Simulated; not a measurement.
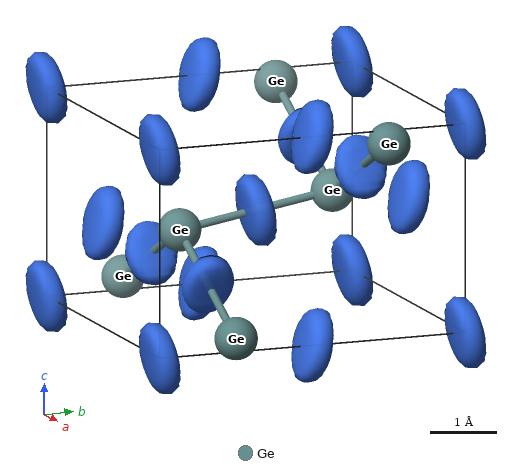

Figure. Ge. Isosurface of the electron localisation function at 0.6 (blue), seen slightly off an axis. Only the valence region is drawn (cores and ρ < 0.01 e/Å³ removed). Sticks mark near contacts.

Space group Imma; a cell that goes back to a database of computed crystals (as listed there, or changed since), not necessarily the ambient phase.

The calculation used DFT r2SCAN, scalar-relativistic, plane waves, PAW.

Input

```
crystal:
  lattice:
    - [-2.3487299424, 2.4945575906, 1.6226626783]
    - [2.3487299424, -2.4945575906, 1.6226626783]
    - [2.3487299424, 2.4945575906, -1.6226626783]
  atoms:
    - { symbol: Ge, position: [0.185943, 0.935943, 0.25] }
    - { symbol: Ge, position: [0.814057, 0.064057, 0.75] }
basis:
  ecutwfc: 500
kpoints:
  mp_grid: { grid: [22, 22, 22] }
hamiltonian:
  xc: r2scan
scf:
  occupations: { method: gaussian, width: 0.15 }
output:
  forces: true
  stress: true
  eigenvalues: true
  write_density: true
  write_potential: true
  elf: true
  volumetric_format: npy
```

Launched as:

```sh
dft run input.yaml --threads 1 --pin off --max-ram 2560MiB --backend cpu --events-out ev --progress --plain --runs-dir out
```

Below, planes, directions and counts refer to the conventional cell (a = 4.70 Å, b = 4.99 Å, c = 3.25 Å, α = 90.00°, β = 90.00°, γ = 90.00°).

> Where are the electrons localised?

The surface consists of eight regions between bonded Ge–Ge atoms, counted in one cell of 4 atoms. Regions shared between cells count once.

Values along some short contacts:
Ge–Ge (2.53 Å): the ELF peaks at about 0.70 between the atoms. Ge–Ge (2.64 Å): the ELF peaks at about 0.65 between the atoms.

> Does the calculation make it a metal, or give it a gap?

It is metallic or semimetallic at this level of theory: no gap opens.

The r2SCAN single point behind this (2 atoms in its input) needed 93 s of wall time on one thread of Intel Xeon at 2.7 GHz, with a peak memory of 1.3 GiB. The host was shared, so the time is rough. The program was a development build.
